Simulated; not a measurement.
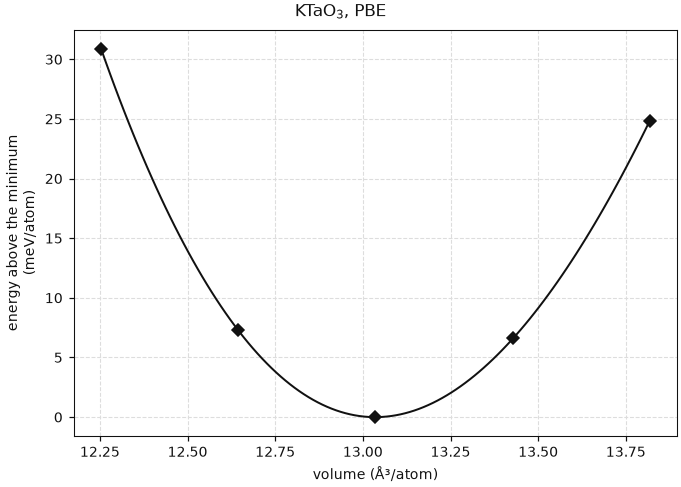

The picture above shows the energy above the minimum against volume for KTaO₃, space group Pm-3m (No. 221).

The given structure:
```xyz
5
Lattice="4.0244 0.0000 0.0000 0.0000 4.0244 0.0000 0.0000 0.0000 4.0244" Properties=species:S:1:pos:R:3 pbc="T T T"
K     2.0122    2.0122    2.0122
Ta    0.0000    0.0000    0.0000
O     2.0122    0.0000    0.0000
O     0.0000    2.0122    0.0000
O     0.0000    0.0000    2.0122
```

Computed with an electronic-structure code: third-order Birch-Murnaghan fit to density functional energies at scaled volumes of the given relaxed cell, shape and atoms relaxed at each volume (as far as symmetry leaves them free); energies count from the fitted minimum; plane waves with PAW datasets, Γ-centred k mesh. Level: PBE, no spin polarisation.

```json
{"setting": "wave cutoff", "value": "420 eV"}
{"setting": "k mesh", "value": "8×8×8"}
{"setting": "occupations", "value": "Gaussian"}
{"setting": "smearing width", "value": "0.02 eV"}
```

From this curve and the settings, what does the calculation give for the pressure and gap on the k mesh at the same points?

The pressure falls from 13.38 GPa at volume 12.253 Å³/atom to −9.62 GPa at 13.818 Å³/atom, and changes sign near 13.04 Å³/atom. The gap on the k mesh stays open and runs from 2.301 eV at volume 12.253 Å³/atom to 2.023 eV at 13.818 Å³/atom.

```csv
volume (Å³/atom),pressure (GPa),gap on the k mesh (eV)
12.253,13.38,2.301
12.644,6.14,2.231
13.035,0.00,2.161
13.427,-5.21,2.092
13.818,-9.62,2.023
```

Wall time of the runs with 5 atoms in the input, where recorded: PBE single point (4 runs), 3.5 to 3.6 s each; PBE cell relaxation, 25 s. They ran on one thread of Arm Neoverse V1. Launch command: `dft run input.yaml --threads 1 --pin off --max-ram 2560MiB --backend cpu --events-out ev --progress --plain --runs-dir out`. Each time covers all that its run computed. The hosts were shared with other jobs. The program was a development build.
